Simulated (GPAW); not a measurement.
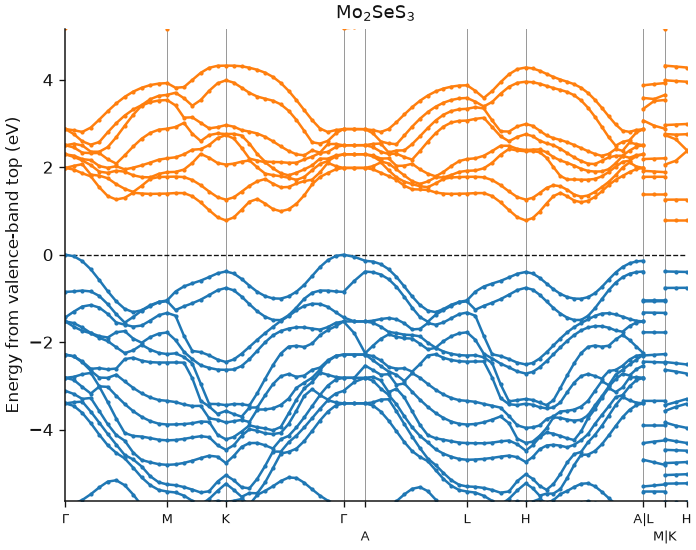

Band structure. Energies are counted from the top of the valence band.

**Which Bravais lattice do the labels of the path belong to?**

A hexagonal (primitive) lattice: the path Γ–M–K–Γ–A–L–H–A|L–M|K–H runs through the special points of its Brillouin zone.

System: Mo2SeS3, space group P3m1 (No. 156), 6 atoms in the cell.

Space group P3m1 (No. 156). a = 3.217 Å, b = 3.217 Å, c = 13.092 Å, α = 90.00°, β = 90.00°, γ = 120.00°
```json
{"atom": "Mo", "site": "1a", "symmetry": "3m.", "x": "0.0000", "y": "0.0000", "z": "0.2567"}
{"atom": "Mo", "site": "1b", "symmetry": "3m.", "x": "0.3333", "y": "0.6667", "z": "0.7477"}
{"atom": "Se", "site": "1b", "symmetry": "3m.", "x": "0.3333", "y": "0.6667", "z": "0.1267"}
{"atom": "S", "site": "1b", "symmetry": "3m.", "x": "0.3333", "y": "0.6667", "z": "0.3735"}
{"atom": "S", "site": "1a", "symmetry": "3m.", "x": "0.0000", "y": "0.0000", "z": "0.6299"}
{"atom": "S", "site": "1a", "symmetry": "3m.", "x": "0.0000", "y": "0.0000", "z": "0.8654"}
```

GPAW 26.7.0; PBEsol, PAW data sets generated in the run's folder for this functional, no spin polarisation, no spin-orbit coupling, 6×6×2 k mesh, 600 eV cutoff, Fermi-Dirac smearing of 0.05 eV.

**Metal, semiconductor or insulator, and what is the gap?**

The material is gapped. The gap along this path is 0.78 eV and indirect, from the valence-band top at Γ to the conduction-band bottom at K; the smallest direct gap is 1.17 eV, at K.

**How much do the top valence band and the lowest conduction band disperse along the path?**

The top valence band spans 1.3 eV and the lowest conduction band 1.2 eV.

**How many bands meet at the valence-band top?**

The top valence level at Γ is a single band, not degenerate (spin aside).

Spin-orbit coupling is left out, which matters for Mo and Se. LDA, GGA and most meta-GGA functionals understate gaps. The cell is at −3 GPa in this functional. The cell comes from a database of computed structures, and whether it is the stable form of this composition wasn't checked.

Timing: the PBEsol band structure behind this (6 atoms in its input) took 4.7 min of wall time on one thread of Arm Neoverse V1. The host was shared, so the time is rough.
